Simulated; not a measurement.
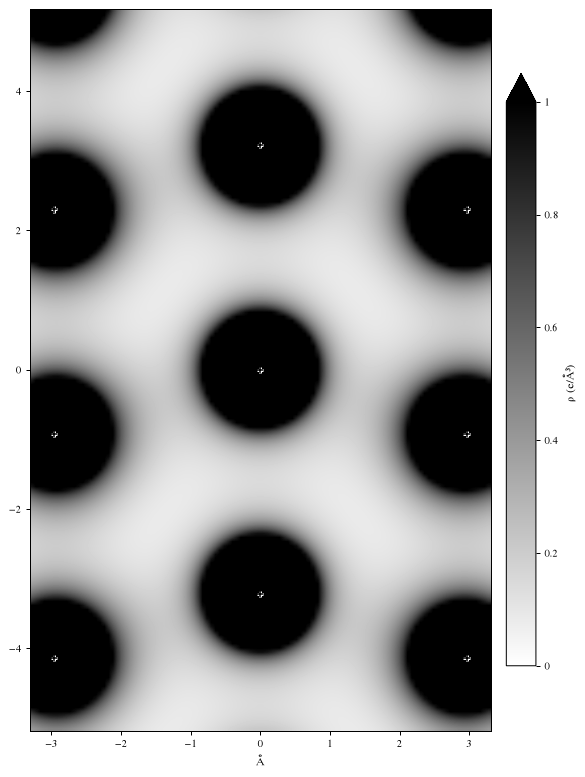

The valence pseudo-density on a plane through atoms (crosses mark nuclei in the plane).

Level of theory: DFT PBE, scalar-relativistic, plane waves, PAW.

Candidates:
A. ZrO2, a = 5.13 Å, b = 10.15 Å, c = 5.30 Å, α = 90.00°, β = 90.00°, γ = 90.00°. Space group Pbca; a structure from a database of computed crystals, not necessarily the ambient phase.
B. InSb, a = 5.92 Å, b = 5.94 Å, c = 3.22 Å, α = 90.00°, β = 90.00°, γ = 90.00°. Space group Pmmn; a structure from a database of computed crystals, not necessarily the ambient phase.

**Which candidate gave the map?**

Candidate B: InSb on the (010) plane of the conventional cell, which holds In and Sb. In–Sb (3.10 Å): ρ is about 0.22 e/Å³ halfway. In–In (3.22 Å): ρ is about 0.14 e/Å³ halfway.

Time and hardware: of two timed runs behind this (inputs of 4 to 24 atoms), the shorter took 80 s of wall time and the longer 5.8 min, on 1 to 4 threads of Intel Xeon at 2.7 GHz. The hosts were shared with other jobs. The program was a development build.
